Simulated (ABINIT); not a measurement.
## Run report: GaP, optical-spectrum calculation (part 2 of 2)

The same run, continued: GaP (P6₃mc, 4 atoms in the cell); Kohn-Sham DFT of a periodic cell, LDA, PseudoDojo NC SR LDA v0.4.1 standard, no spin polarisation (ABINIT 10.8.3); cutoff 979.61 eV, 8×8×4 k-mesh, fixed occupations. The structure derives from a Materials Project entry.

Geometry of the input (Å; fractional positions):
```
3.8417  0.0000  0.0000
-1.9209  3.3270  0.0000
0.0000  0.0000  6.3329
Ga 0.3333  0.6667  0.0001
Ga 0.6667  0.3333  0.5001
P  0.3333  0.6667  0.3739
P  0.6667  0.3333  0.8739
```

The program's output, continued
```
--- !ResultsGS
iteration_state: {dtset: 1, }
comment   : Summary of ground state results
lattice_vectors:
- [  7.2597965,   0.0000000,   0.0000000, ]
- [ -3.6298983,   6.2871682,   0.0000000, ]
- [  0.0000000,   0.0000000,  11.9675084, ]
lattice_lengths: [   7.25980,    7.25980,   11.96751, ]
lattice_angles: [ 90.000,  90.000, 120.000, ] # degrees, (23, 13, 12)
lattice_volume:   5.4623971E+02
convergence: {deltae: -6.565E-12, res2:  2.615E-13, residm:  1.169E-10, diffor: null, }
etotal    :  -1.66695551E+02
entropy   :   0.00000000E+00
fermie    :   1.56165190E-01
cartesian_stress_tensor: # hartree/bohr^3
- [  1.31919955E-04,  -6.17191402E-14,   0.00000000E+00, ]
- [ -6.17191402E-14,   1.31919955E-04,   0.00000000E+00, ]
- [  0.00000000E+00,   0.00000000E+00,   1.29708583E-04, ]
pressure_GPa:  -3.8595E+00
xred      :
- [  3.3333E-01,   6.6667E-01,   5.4490E-05, Ga]
- [  6.6667E-01,   3.3333E-01,   5.0005E-01, Ga]
- [  3.3333E-01,   6.6667E-01,   3.7395E-01,  P]
- [  6.6667E-01,   3.3333E-01,   8.7395E-01,  P]
cartesian_forces: # hartree/bohr
- [ -0.00000000E+00,  -0.00000000E+00,  -2.04699913E-04, ]
- [ -0.00000000E+00,  -0.00000000E+00,  -2.04699913E-04, ]
- [ -0.00000000E+00,  -0.00000000E+00,   2.04699913E-04, ]
- [ -0.00000000E+00,  -0.00000000E+00,   2.04699913E-04, ]
force_length_stats: {min:   2.04699913E-04, max:   2.04699913E-04, mean:   2.04699913E-04, }
...

 Integrated electronic density in atomic spheres:
 ------------------------------------------------
 Atom  Sphere_radius  Integrated_density
    1        2.00000         10.85207867
    2        2.00000         10.85207867
    3        2.00000          2.78330355
    4        2.00000          2.78330355
================================================================================

 ----iterations are completed or convergence reached----

 Mean square residual over all n,k,spin=   32.507E-14; max=  11.687E-11
 reduced coordinates (array xred) for    4 atoms
       0.333333333333      0.666666666667      0.000054490000
       0.666666666667      0.333333333333      0.500054490000
       0.333333333333      0.666666666667      0.373945510000
       0.666666666667      0.333333333333      0.873945510000
 rms dE/dt=  1.4144E-03; max dE/dt=  2.4497E-03; dE/dt below (all hartree)
    1       0.000000000000      0.000000000000      0.002449671817
    2       0.000000000000      0.000000000000      0.002449671817
    3       0.000000000000      0.000000000000     -0.002449824046
    4       0.000000000000      0.000000000000     -0.002449824046

 cartesian coordinates (angstrom) at end:
    1      0.00000000001764     2.21801743071095     0.00034508150422
    2      1.92085944100653     1.10900871535547     3.16681144436172
    3      0.00000000001764     2.21801743071095     2.36817175791318
    4      1.92085944100653     1.10900871535547     5.53463812077068

 cartesian forces (hartree/bohr) at end:
    1     -0.00000000000000    -0.00000000000000    -0.00020469991285
    2     -0.00000000000000    -0.00000000000000    -0.00020469991285
    3     -0.00000000000000    -0.00000000000000     0.00020469991285
    4     -0.00000000000000    -0.00000000000000     0.00020469991285
 frms,max,avg= 1.1818355E-04 2.0469991E-04   0.000E+00  0.000E+00  6.360E-09 h/b

 cartesian forces (eV/Angstrom) at end:
    1     -0.00000000000000    -0.00000000000000    -0.01052609273800
    2     -0.00000000000000    -0.00000000000000    -0.01052609273800
    3     -0.00000000000000    -0.00000000000000     0.01052609273800
    4     -0.00000000000000    -0.00000000000000     0.01052609273800
 frms,max,avg= 6.0772425E-03 1.0526093E-02   0.000E+00  0.000E+00  3.270E-07 e/A
 length scales=  1.000000000000  1.000000000000  1.000000000000 bohr
              =  0.529177210544  0.529177210544  0.529177210544 angstroms
 Fermi (or HOMO) energy (hartree) =   0.15617   Average Vxc (hartree)=  -0.37326
 Eigenvalues (hartree) for nkpt=  20  k points:
 kpt#   1, nband= 18, wtk=  0.00781, kpt=  0.0000  0.0000  0.1250 (reduced coord)
  -0.38785   -0.38524   -0.38496   -0.38496   -0.38447   -0.38447   -0.38185   -0.38185
  -0.38116   -0.38116   -0.30388   -0.23513   -0.08374    0.11376    0.11376    0.12965
   0.15617    0.15617
 prteigrs : prtvol=0 or 1, do not print more k-points.

--- !EnergyTerms
iteration_state     : {dtset: 1, }
comment             : Components of total free energy in Hartree
kinetic             :  1.30135568504290E+02
hartree             :  5.23100433236530E+01
xc                  : -4.52668748348814E+01
Ewald energy        : -9.63911332702997E+01
psp_core            :  4.16724256303821E+00
local_psp           : -1.37712293731191E+02
non_local_psp       : -7.39381040333307E+01
total_energy        : -1.66695551478721E+02
total_energy_eV     : -4.53601703677428E+03
band_energy         : -8.22110771239588E+00
...

 Cartesian components of stress tensor (hartree/bohr^3)
  sigma(1 1)=  1.31919955E-04  sigma(3 2)=  0.00000000E+00
  sigma(2 2)=  1.31919955E-04  sigma(3 1)=  0.00000000E+00
  sigma(3 3)=  1.29708583E-04  sigma(2 1)= -6.17191402E-14

-Cartesian components of stress tensor (GPa)         [Pressure= -3.8595E+00 GPa]
- sigma(1 1)=  3.88121907E+00  sigma(3 2)=  0.00000000E+00
- sigma(2 2)=  3.88121906E+00  sigma(3 1)=  0.00000000E+00
- sigma(3 3)=  3.81615827E+00  sigma(2 1)= -1.81583980E-09

================================================================================
== DATASET  2 ==================================================================

--- !DatasetInfo
iteration_state: {dtset: 2, }
dimensions: {natom: 4, nkpt: 20, mband: 28, nsppol: 1, nspinor: 1, nspden: 1, mpw: 5652, }
cutoff_energies: {ecut:  36.0, pawecutdg:  -1.0, }
electrons: {nelect:   3.60000000E+01, charge:   0.00000000E+00, occopt:   1.00000000E+00, tsmear:   1.00000000E-02, }
meta: {optdriver: 0, ionmov: 0, optcell: 0, iscf: -2, paral_kgb: 0, }
...

 mkfilename : getden/=0, take file _DEN from output of DATASET   1.

 Exchange-correlation functional for the present dataset will be:
  LDA: Perdew-Wang 92 LSD fit to Ceperley-Alder data - ixc=7
  J.P.Perdew and Y.Wang, PRB 45, 13244 (1992)

 Real(R)+Recip(G) space primitive vectors, cartesian coordinates (Bohr,Bohr^-1):
 R(1)=  7.2597965  0.0000000  0.0000000  G(1)=  0.1377449  0.0795271  0.0000000
 R(2)= -3.6298983  6.2871682  0.0000000  G(2)=  0.0000000  0.1590541  0.0000000
 R(3)=  0.0000000  0.0000000 11.9675084  G(3)=  0.0000000  0.0000000  0.0835596
 Unit cell volume ucvol=  5.4623971E+02 bohr^3
 Angles (23,13,12)=  9.00000000E+01  9.00000000E+01  1.20000000E+02 degrees

 getcut: wavevector=  0.0000  0.0000  0.0000  ngfft=  40  40  72
         ecut(hartree)=     36.000   => boxcut(ratio)=   2.03995
--------------------------------------------------------------------------------

================================================================================
 Non-SCF case, kpt    1 (  0.00000  0.00000  0.12500), residuals and eigenvalues=
  8.73E-13  9.27E-13  6.53E-13  9.48E-13  7.44E-13  3.13E-13  3.11E-13  6.04E-13
  3.09E-13  9.96E-13  7.54E-13  3.39E-13  6.41E-13  4.31E-13  4.47E-13  3.78E-13
  3.34E-13  3.93E-13  3.15E-13  8.58E-13  6.92E-13  7.70E-13  5.10E-13  6.31E-13
  7.40E-13  4.69E-09  7.10E-05  1.03E-06
 -3.8785E-01 -3.8524E-01 -3.8496E-01 -3.8496E-01 -3.8447E-01 -3.8447E-01
 -3.8185E-01 -3.8185E-01 -3.8116E-01 -3.8116E-01 -3.0388E-01 -2.3513E-01
 -8.3738E-02  1.1376E-01  1.1376E-01  1.2965E-01  1.5617E-01  1.5617E-01
  2.0439E-01  2.3555E-01  2.9107E-01  2.9107E-01  3.0093E-01  3.5431E-01
  3.5431E-01  4.5315E-01  4.5321E-01  4.5866E-01
 prteigrs : prtvol=0 or 1, do not print more k-points.

--- !ResultsGS
iteration_state: {dtset: 2, }
comment   : Summary of ground state results
lattice_vectors:
- [  7.2597965,   0.0000000,   0.0000000, ]
- [ -3.6298983,   6.2871682,   0.0000000, ]
- [  0.0000000,   0.0000000,  11.9675084, ]
lattice_lengths: [   7.25980,    7.25980,   11.96751, ]
lattice_angles: [ 90.000,  90.000, 120.000, ] # degrees, (23, 13, 12)
lattice_volume:   5.4623971E+02
convergence: {deltae:  0.000E+00, res2:  0.000E+00, residm:  9.991E-13, diffor:  0.000E+00, }
etotal    :  -1.66695551E+02
entropy   :   0.00000000E+00
fermie    :   1.56165190E-01
cartesian_stress_tensor: null
pressure_GPa: null
xred      :
- [  3.3333E-01,   6.6667E-01,   5.4490E-05, Ga]
- [  6.6667E-01,   3.3333E-01,   5.0005E-01, Ga]
- [  3.3333E-01,   6.6667E-01,   3.7395E-01,  P]
- [  6.6667E-01,   3.3333E-01,   8.7395E-01,  P]
cartesian_forces: null
force_length_stats: {min: null, max: null, mean: null, }
...

 Integrated electronic density in atomic spheres:
 ------------------------------------------------
 Atom  Sphere_radius  Integrated_density
    1        2.00000         10.85207867
    2        2.00000         10.85207867
    3        2.00000          2.78330355
    4        2.00000          2.78330355
================================================================================

 ----iterations are completed or convergence reached----

 Mean square residual over all n,k,spin=   56.414E-14; max=  99.912E-14
 reduced coordinates (array xred) for    4 atoms
       0.333333333333      0.666666666667      0.000054490000
       0.666666666667      0.333333333333      0.500054490000
       0.333333333333      0.666666666667      0.373945510000
       0.666666666667      0.333333333333      0.873945510000

 cartesian coordinates (angstrom) at end:
    1      0.00000000001764     2.21801743071095     0.00034508150422
    2      1.92085944100653     1.10900871535547     3.16681144436172
    3      0.00000000001764     2.21801743071095     2.36817175791318
    4      1.92085944100653     1.10900871535547     5.53463812077068
 length scales=  1.000000000000  1.000000000000  1.000000000000 bohr
              =  0.529177210544  0.529177210544  0.529177210544 angstroms
 Eigenvalues (hartree) for nkpt=  20  k points:
 kpt#   1, nband= 28, wtk=  0.00781, kpt=  0.0000  0.0000  0.1250 (reduced coord)
  -0.38785   -0.38524   -0.38496   -0.38496   -0.38447   -0.38447   -0.38185   -0.38185
  -0.38116   -0.38116   -0.30388   -0.23513   -0.08374    0.11376    0.11376    0.12965
   0.15617    0.15617    0.20439    0.23555    0.29107    0.29107    0.30093    0.35431
   0.35431    0.45315    0.45321    0.45866
 prteigrs : prtvol=0 or 1, do not print more k-points.

================================================================================
== DATASET  3 ==================================================================

--- !DatasetInfo
iteration_state: {dtset: 3, }
dimensions: {natom: 4, nkpt: 20, mband: 24, nsppol: 1, nspinor: 1, nspden: 1, mpw: 5652, }
cutoff_energies: {ecut:  36.0, pawecutdg:  -1.0, }
electrons: {nelect:   3.60000000E+01, charge:   0.00000000E+00, occopt:   1.00000000E+00, tsmear:   1.00000000E-02, }
meta: {optdriver: 8, wfk_task: 7, }
...

 mkfilename : getwfk/=0, take file _WFK from output of DATASET   2.

 Exchange-correlation functional for the present dataset will be:
  LDA: Perdew-Wang 92 LSD fit to Ceperley-Alder data - ixc=7
  J.P.Perdew and Y.Wang, PRB 45, 13244 (1992)

--------------------------------------------------------------------------------

 Computation of velocity matrix elements (DDK)

 Parameters extracted from the Abinit header:
    ecut:     36.0
    nkpt:    256
    mband:   28
    nsppol:  1
    nspinor: 1
    useylm:  0
    inclvkb: 2
    bmin: 1, bmax: 28
    Computing diagonal and off-diagonal matrix elements
    Between band index bmin: 1, bmax: 28

== END DATASET(S) ==============================================================
================================================================================

 -outvars: echo values of variables after computation  --------
            acell      1.0000000000E+00  1.0000000000E+00  1.0000000000E+00 Bohr
           etotal1    -1.6669555148E+02
           etotal3     0.0000000000E+00
            fcart1    -0.0000000000E+00 -0.0000000000E+00 -2.0469991285E-04
                      -0.0000000000E+00 -0.0000000000E+00 -2.0469991285E-04
                      -0.0000000000E+00 -0.0000000000E+00  2.0469991285E-04
                      -0.0000000000E+00 -0.0000000000E+00  2.0469991285E-04
            fcart3     0.0000000000E+00  0.0000000000E+00  0.0000000000E+00
                       0.0000000000E+00  0.0000000000E+00  0.0000000000E+00
                       0.0000000000E+00  0.0000000000E+00  0.0000000000E+00
                       0.0000000000E+00  0.0000000000E+00  0.0000000000E+00
            rprim      7.2597965397E+00  0.0000000000E+00  0.0000000000E+00
                      -3.6298982698E+00  6.2871682298E+00  0.0000000000E+00
                       0.0000000000E+00  0.0000000000E+00  1.1967508425E+01
           strten1     1.3191995494E-04  1.3191995466E-04  1.2970858316E-04
                       0.0000000000E+00  0.0000000000E+00 -6.1719140242E-14
           strten3     0.0000000000E+00  0.0000000000E+00  0.0000000000E+00
                       0.0000000000E+00  0.0000000000E+00  0.0000000000E+00
           xangst      1.7639170725E-11  2.2180174307E+00  3.4508150422E-04
                       1.9208594410E+00  1.1090087154E+00  3.1668114444E+00
                       1.7639170725E-11  2.2180174307E+00  2.3681717579E+00
                       1.9208594410E+00  1.1090087154E+00  5.5346381208E+00
             xred      3.3333333333E-01  6.6666666667E-01  5.4490000000E-05
                       6.6666666667E-01  3.3333333333E-01  5.0005449000E-01
                       3.3333333333E-01  6.6666666667E-01  3.7394551000E-01
                       6.6666666667E-01  3.3333333333E-01  8.7394551000E-01
 Calculation completed.
```

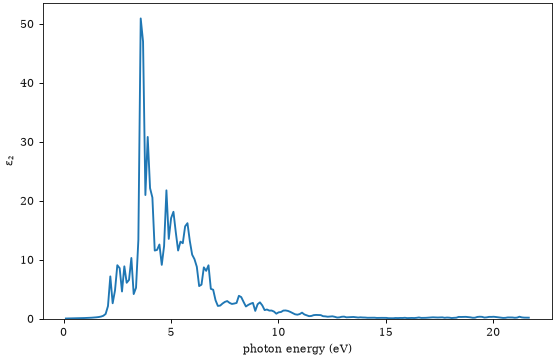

Fig. 1: Imaginary part of the dielectric function (first component that the program prints). The highest peak, 50.9, lies at 3.59 eV.

Summary

| quantity | value |
| --- | --- |
| outcome | converged |
| space group (tolerance 0.01 Å) | P6₃mc (186) |
| electrons treated | 36 |
| free energy | −4536.0170 eV |
| Fermi energy | 4.249 eV |
| pressure | −3.86 GPa |
| largest force (length of the vector) | 0.011 eV/Å |

Hardware: one thread of Arm Neoverse V1. The host was shared with other jobs.
